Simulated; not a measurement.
# Single-point calculation, with input and output: C

C (slab, 6 atoms in the cell), computed with DFT PBE+D3(BJ), scalar-relativistic, plane waves, PAW, no spin polarisation.

The structure derives from an entry of the Crystallography Open Database. Figures and captions count atoms from 1; the log counts them from 0 in places.

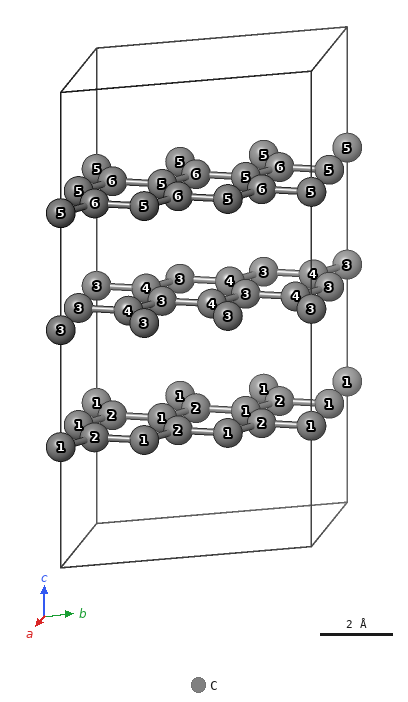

**Figure 1.** The structure as given in the input (ball-and-stick view of the 2 × 3 repeat of the cell, with the vacuum cut short, seen slightly off an axis; atoms are numbered from 1 in the order of the input). Near neighbours in the crystal (not all of them lie inside the picture): C has 3 C at 1.42 Å.

## Key numbers

```csv
quantity,value
outcome,converged
electrons treated,24
free energy,−1506.3595 eV
"vacuum level above the Fermi level, top face",4.28 eV
"vacuum level above the Fermi level, bottom face",4.28 eV
Fermi energy,−4.275 eV
gap on the k-point mesh,0.004 eV
gap on the band path,0.00 eV
vacuum level above the Fermi level (upper face),4.28 eV
largest force (length of the vector),0.010 eV/Å
hardware,"2 threads of Intel Xeon @ 2.50GHz (Skylake/Cascade Lake), 64 GiB of memory available, shared host"
wall time,2.8 s (CPU time 5.2 s)
peak memory,0.45 GiB
```

## Input file
```yaml
crystal:
  lattice:
    - [2.465165647, 0.0, 0.0]
    - [-1.2325828235, 2.1348960749, 0.0]
    - [0.0, 0.0, 39.4810792268]
  atoms:
    - { symbol: C, position: [0.0, 0.0, 0.4141009925] }
    - { symbol: C, position: [0.6666666667, 0.3333333333, 0.4140901827] }
    - { symbol: C, position: [0.0, 0.0, 0.5] }
    - { symbol: C, position: [0.3333333333, 0.6666666667, 0.5] }
    - { symbol: C, position: [0.0, 0.0, 0.5858990075] }
    - { symbol: C, position: [0.6666666667, 0.3333333333, 0.5859098173] }
  periodic: [true, true, false]
basis:
  ecutwfc: 420
kpoints:
  mp_grid: { grid: [9, 9, 1] }
  band_path:
    path: [[0.0, 0.0, 0.0], [0.5, 0.0, 0.0], [0.3333333333, 0.3333333333, 0.0]]
    npoints: 1
hamiltonian:
  xc: pbe
  dispersion: d3bj
scf:
  occupations: { method: gaussian, width: 0.1 }
  n_extra_bands: 6
output:
  forces: true
  stress: true
  eigenvalues: true
```

Launch command:
```bash
dft run input.yaml --threads 2 --pin off --max-ram 5120MiB --backend cpu --events-out ev --progress --plain --runs-dir out
```

## What the program printed
```
scf.n_extra_bands = 6 over 12 filled bands (N_el = 24.0): the run solves 18 bands
Engine: dft, x86_64-unknown-linux-gnu
Pseudopotentials: kind: paw
Pseudopotential: C, paw, valence charge 4, recommended cutoff 420 eV (normal), C.paw
Functional definition: PBE
  parameter kappa = 0.804
  parameter beta = 0.06672455060314922
  exchange = pbe_x(kappa = kappa, mu = beta*pi^2/3)
  correlation = pbe_c(beta = beta)
Crystal: 6 atoms, lattice volume = 207.784 Å³
Basis set: ecut = 420 eV, 3917 PW (Γ), exchange–correlation on 36×36×540 points (8 copies of the dense FFT grid, shifted against one another)
Bands: 18, of which v1, the nominal top of the filled ones, is band 12 counted from 1 (11 counted from 0)
Symmetry: 12 space group operations
Space group: P-6m2 (ITA 187), of the structure as read, at distance tolerance 5.9e-5 Å
k-points: 12 of 81 (time reversal used)
Non-local potential: C, projectors of the file, l = 0: 2, l = 1: 2, l = 2: 1
PAW form: soft (Blöchl's): semilocal exchange-correlation on the pseudo side does not see the compensation charge
PAW one-centre angular grid: C, 110 points (default); XC on 64 Gauss nodes
Initial density: superposition of atomic densities (neutral atoms: chi_scale 0, normalization atom), corrected by the library's trained network
Initial wavefunctions: pseudopotential atomic-orbital guess
Functional: x = pbe(κ = 0.804, μ = 0.2195149727645171), c = pbe(β = 0.06672455060314922)
SCF iter   1: F=—  HF=-1506.359279 eV  |F-HF|=—  |Δ(HF+E_count)|=         —  Δρ=1.70e-3  dr2=8.41e-3  ethr=1.77e-3  ⟨swp⟩=12.4  Hψ=1926  notcnv=0
preconditioner: auto → LDOS  [metal: Δε(μ)=0.032 eV  Ē_g=15.033 eV  σ=0.100 eV  W_gap=0.18  n_scr=22 (ndim 8)  ℏωp=12.6 eV  f_vac=0.728  D(μ)=1.08/eV (n_scr^D=12)  β→1.0]
SCF iter   2: F=—  HF=-1506.359240 eV  |F-HF|=—  |Δ(HF+E_count)|=   3.98e-5  Δρ=4.18e-4  dr2=3.88e-4  ethr=3.51e-5  ⟨swp⟩=3.4  Hψ=637  notcnv=0  defer=15
SCF iter   3: F=—  HF=-1506.359478 eV  |F-HF|=—  |Δ(HF+E_count)|=   2.38e-4  Δρ=1.66e-4  dr2=1.03e-4  ethr=1.62e-6  ⟨swp⟩=2.7  Hψ=420  notcnv=0  defer=15
SCF iter   4: F=—  HF=-1506.359491 eV  |F-HF|=—  |Δ(HF+E_count)|=   1.32e-5  Δρ=7.57e-5  dr2=1.17e-5  ethr=4.28e-7  ⟨swp⟩=2.3  Hψ=375  notcnv=0  defer=15
SCF iter   5: F=—  HF=-1506.359523 eV  |F-HF|=—  |Δ(HF+E_count)|=   3.25e-5  Δρ=9.52e-6  dr2=2.44e-7  ethr=4.85e-8  ⟨swp⟩=2.7  Hψ=383  notcnv=0  defer=15
SCF iter   6: F=-1506.359524 eV  HF=-1506.359524 eV  |F-HF|=2.64e-7  |Δ(HF+E_count)|=   5.59e-7  Δρ=3.68e-6  dr2=2.70e-8  ethr=4.17e-10  ⟨swp⟩=19.2  Hψ=1630  notcnv=0
SCF 1 converged in 6 iterations: F = -1506.359524 eV  dr2 = 2.70e-8
  greatest PAW one-centre occupation: 0.673 electrons in one spin orbital (limit 2), on the C atom at site 2 (counted from 0), in its partial waves of l = 0
```

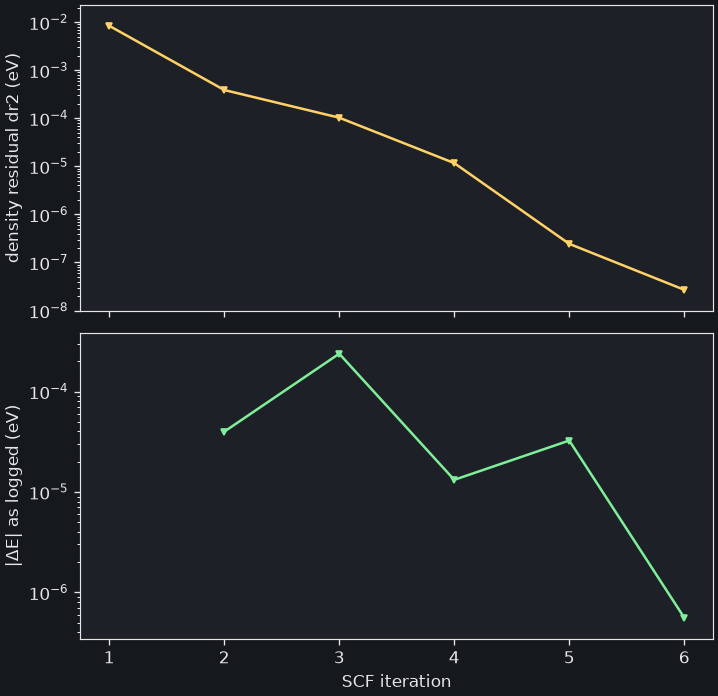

**Figure 2.** Convergence of the self-consistent field: density residual dr2 and size of the energy change against the SCF iteration. The residual falls at every step.

```
NSCF: frozen V_eff on 3 k-points
SCF converged after 6 iterations
Free energy (F): -1506.359524 eV
Harris-Foulkes:  -1506.359524 eV  (|F-HF|=2.64e-7)
Internal energy: -1506.353970 eV  (E = F + TS)
E sigma→0 (E₀):  -1506.356747 eV
Entropy (-TS):   -0.005554 eV (-0.926 meV/atom)
Fermi energy:    -4.275338 eV
--- Per-component energies (eV) ---
  E_band       = -321.781475
  E_kinetic    = 545.443320
  E_local      = -66684.925736  (includes V_loc(G=0)·N_el)
  E_nonlocal   = 163.808311
  E_hartree    = 33025.638930
  E_xc         = -287.991193
  E_vxc        = -356.561295  (∫ρ·V_xc dr)
  E_paw        = -596.064732  (= ΣΔE_a)
  E_vpaw       = -40.821951  (= ΣTr[D̂ρ^β])
  E_aug_tail   = 0.000045  (compensation charges beyond the density's cutoff)
  E_ewald      = 32328.518587
  E_disp       = -0.781501  (pairwise vdW)
  E_smearing   = -0.005554  (= −TS)
  E_closure    = -0.000000  (closes the sum)
  Σ components = -1506.359524   (vs F -1506.359524, Δ=0.00e0)
--- Forces (eV/Å), atoms counted from 1 ---
  atom   1  C      0.00000000     0.00000000     0.01010848
  atom   2  C      0.00000000    -0.00000000    -0.00206972
  atom   3  C      0.00000000    -0.00000000     0.00000000
  atom   4  C      0.00000000     0.00000000     0.00000000
  atom   5  C      0.00000000     0.00000000    -0.01010848
  atom   6  C      0.00000000    -0.00000000     0.00206972
  max |Σ_I F_I| component: 1.48e-16 eV/Å
--- 2D stress c σ (N/m, compression-positive) ---
        0.186031       0.000000       0.000000
        0.000000       0.186031       0.000000
        0.000000       0.000000       0.000000
  P = ½ c Tr σ = 0.1860 N/m
--- Band table (eV; the first three rows and the last of 12) ---
  k-point 0: bands = ["-23.8823", "-23.7916", "-23.6867", "-12.5120", "-11.9001", "-11.2063", "-7.3056", "-7.3056", "-7.3040", "-7.3040", "-7.2862", "-7.2862", "-0.7782 (-0.7784°)", "-0.6096 (-0.6103°)", "0.3411", "0.4270", "1.0607", "1.5706"]
  k-point 1: bands = ["-23.5892", "-23.5002", "-23.3972", "-12.1572", "-11.5520", "-10.8669", "-8.4287", "-8.4209", "-8.3975", "-7.8820", "-7.8771", "-7.8562", "-0.3865 (-0.3867°)", "-0.2137 (-0.2143°)", "0.7416", "0.8315", "1.4384", "1.9695"]
  k-point 2: bands = ["-22.7156", "-22.6318", "-22.5340", "-11.1089", "-10.9931", "-10.9713", "-10.9351", "-10.5255", "-9.8698", "-9.0424", "-9.0339", "-9.0097", "0.7855 (0.7854°)", "0.9688 (0.9683°)", "1.9390", "2.0434", "2.5515", "3.1493"]
  k-point 11: bands = ["-16.9234", "-16.8684", "-16.8666", "-16.8657", "-16.8521", "-16.8004", "-14.8346", "-14.8325", "-14.8195", "-4.7043", "-4.2812", "-4.2790", "-4.2748", "-4.2663", "-3.8109", "6.0984", "6.2687", "6.5636"]
  ° read free of the cell's end (the report's vacuum.weakly_bound_levels)
```

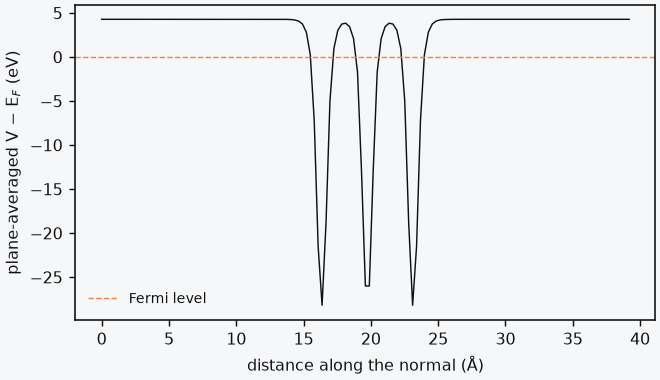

**Figure 3.** Plane average of the electrostatic potential energy of an electron across the cell, from the Fermi level. The vacuum level lies 4.28 eV above the Fermi level.
